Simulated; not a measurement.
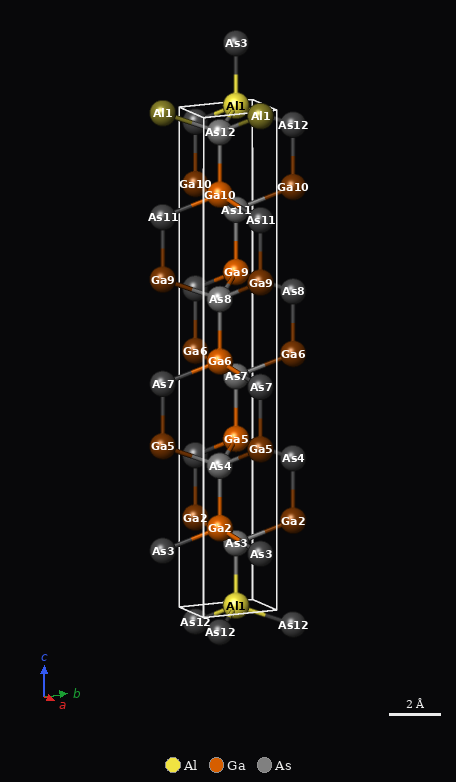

**Figure 1.** The structure as given in the input (ball-and-stick view of the cell of the calculation, seen slightly off an axis; neighbours outside the cell are drawn fainter; atoms are numbered from 1 in the order of the input). Near neighbours in the crystal (not all of them lie inside the picture): Al has 4 As at 2.48 to 2.49 Å; Ga has 4 As at 2.48 to 2.50 Å; As has 1 Al at 2.49 Å and 3 Ga at 2.49 Å; As has 4 Ga at 2.48 to 2.50 Å; As has 3 Al at 2.48 Å and 1 Ga at 2.50 Å.

## Single-point calculation of AlGa5As6

- system: AlGa5As6 (P3m1, 12 atoms in the cell)
- method: DFT, PBE, plane waves, PAW

The structure derives from a Materials Project entry.

### Input
```yaml
crystal:
  lattice:
    - [4.0486977824, 0.0, 0.0]
    - [-2.0243488912, 3.5062751318, 0.0]
    - [0.0, 0.0, 20.0066620225]
  atoms:
    - { symbol: Al, position: [0.3333333333, 0.6666666667, -0.0001114597] }
    - { symbol: Ga, position: [0.6666666667, 0.3333333333, 0.1668207724] }
    - { symbol: As, position: [0.3333333333, 0.6666666667, 0.1244542402] }
    - { symbol: As, position: [0.6666666667, 0.3333333333, 0.2915469686] }
    - { symbol: Ga, position: [0.3333333333, 0.6666666667, 0.3335140469] }
    - { symbol: Ga, position: [0.6666666667, 0.3333333333, 0.5003295777] }
    - { symbol: As, position: [0.3333333333, 0.6666666667, 0.4583150476] }
    - { symbol: As, position: [0.6666666667, 0.3333333333, 0.6251363131] }
    - { symbol: Ga, position: [0.3333333333, 0.6666666667, 0.6671493228] }
    - { symbol: Ga, position: [0.6666666667, 0.3333333333, 0.8340616104] }
    - { symbol: As, position: [0.3333333333, 0.6666666667, 0.7919538943] }
    - { symbol: As, position: [0.6666666667, 0.3333333333, 0.9588296657] }
  symmetry: { detect: false }
basis:
  ecutwfc: 420
kpoints:
  mp_grid: { grid: [12, 12, 2] }
hamiltonian:
  xc: pbe
scf:
  occupations: { method: gaussian, width: 0.1 }
  algorithm: direct_min
output:
  forces: true
  eigenvalues: true
  stress: true
```

Run as:
```bash
dft run input.yaml --threads 2 --pin off --max-ram 5120MiB --backend cpu --events-out ev --progress --plain --runs-dir out
```

### Output
```
Engine: dft, x86_64-unknown-linux-gnu
Pseudopotentials: kind: paw
Pseudopotential: Al, paw, valence charge 3, recommended cutoff 420 eV (normal), Al.paw
Pseudopotential: Ga, paw, valence charge 13, recommended cutoff 420 eV (normal), Ga.paw
Pseudopotential: As, paw, valence charge 15, recommended cutoff 420 eV (normal), As.paw
Functional definition: PBE
  parameter kappa = 0.804
  parameter beta = 0.06672455060314922
  exchange = pbe_x(kappa = kappa, mu = beta*pi^2/3)
  correlation = pbe_c(beta = beta)
Error: memory limit exceeded: the `scf loop` phase needs 8.55 GiB against the run's memory maximum of 5.00 GiB; largest carriers: free-energy minimisation 6.76 GiB, wavefunctions 1.16 GiB, unmodelled-tail allowance 0.30 GiB, non-local projections 0.07 GiB, ion tables 0.07 GiB; this run sums exchange and correlation above basis.xc_grid: 1 (its plan line states the level, which a resume's fixed deck keeps): xc box scratch, where this phase holds it, is freed by typing basis.xc_grid: 1 where that is served, the dense box, on which forces and the stress change with where the atoms sit on the grid; above 1 it holds sets of fields, each of the dense FFT grid's size, one where xc_sum_sets_ram_shed is told, and more where that grid is small for the threads, which a lower --threads can ease, or where more sets divide its points along the first axis more evenly among the threads; basis.xc_grid: 2 can take less where it holds more than four sets; beside a kernel that the sum folds it holds no such fields, which stand under nonlocal-correlation fold; on files that bring a core charge a lower level frees more under converged xc re-evaluation or converged xc re-evaluation excess, where this phase holds it, and far more under ion tables or, behind the SCF, source scf tables, which hold that charge on the exchange–correlation grid, the cube of the level in points for each point of the dense grid (where the key is left out runs that use forces, runs that use the stress, dielectric runs by a finite field, finite-displacement phonons, runs of phonons.displacement_patterns under a GGA or a meta-GGA, phonons by method: dfpt, dielectric runs by the response, runs on support functions, runs on PAW files under a meta-GGA or a hybrid on one, runs at kind: all_electron or under a hybrid on a GGA, runs under a text's formulas of a gradient, and runs on PAW files that evaluate rPW86 or Becke's exchange or LYP's correlation can take a finer level, which can go by the root key accuracy; a number is taken as typed; a frozen pass over a finer state takes that state's level too); a lower level also moves a phonon response's frequencies, a U that a linear-response series measures and a field's Born charges, by the response (dielectric, § Limitations, in the input reference) or by a finite field; with basis.ecutrho_ratio left out a phonons.method: dfpt run under a GGA can take a denser grid at level 1, and more memory; under checkpoint.post_process_only, output.atomic_orbital_hamiltonian's pass stands at its saved state's level: that level is lowered only in the run that saves the state, and a lower --threads takes less chiefly on a dense grid that is small for the threads; non-local projections is the array of inner products of the pseudopotential's projectors with the orbitals, which an SCF loop keeps beside the orbitals for the next solve to start from, for a minimisation of the free energy, a PAW set's density build and a projected closing non-local energy to read, projectors by bands for every k-point of every spin channel, and up to twice that for orbitals of two components: no plan sheds it and a spill directory takes the orbitals, not it: fewer bands or k-points take less; wavefunction blocks cannot be spilled: direct minimisation (scf.algorithm: direct_min) keeps further sets of wavefunction blocks in memory
with nothing else changed it takes a maximum of at least 8.55 GiB, with nothing to spare, and 9.41 GiB leaves up to a tenth: --max-ram 9.41GiB where that set the maximum, else more of the term that did, and with no share typed, where 9.41 GiB is over 0.88 of the host's memory or its container's limit, a share of 0.88 or more that holds the maximum too (--max-ram-frac F), where one does; The budget is ten elevenths of this run's memory maximum, which was set by `override`, `--max-ram`. Only more of that lifts it, as far as the next of its terms, where there is one: `probe`, the memory found free on the host or within its container's limit (plus what this process already holds); `hard-limit-fraction`, `--max-ram-frac`'s share of the host's memory or its container's limit, at most the whole. Or run on fewer --threads (every phase holds memory for each worker), or reduce the deck (k-points, bands, cutoff, basis.xc_grid; a resume cannot: its deck is fixed); --dry-run prints the memory plan (there is none under scf.eigensolver.kind: dense, nor of a phonons: deck that is refused for the q-mesh of its integrals; under relax.cell it leaves out what runs after the relaxation; the manual's page Python interface lists what else it leaves out, under The engine at run.memory_plan())
```

### Outcome

```json
{"quantity": "outcome", "value": "refused by the program"}
{"quantity": "space group (tolerance 0.01 Å)", "value": "P3m1 (156)"}
{"quantity": "hardware", "value": "2 threads of Intel Xeon @ 2.50GHz (Skylake/Cascade Lake), 189 GiB of memory available, shared host"}
```

### Diagnosis

Settings chosen away from the usual ones: scf.algorithm set to direct_min; crystal.symmetry set to {"detect": false}. The program refused the input: “memory limit exceeded: the `scf loop` phase needs 8.55 GiB against the run's memory maximum of 5.00 GiB; largest carriers: free-energy minimisation 6.76 GiB, wavefunctions 1.16 GiB, unmodelled-tail allowance 0.30 GiB, non-local projections 0.07 GiB, ion tables 0.07 GiB …”
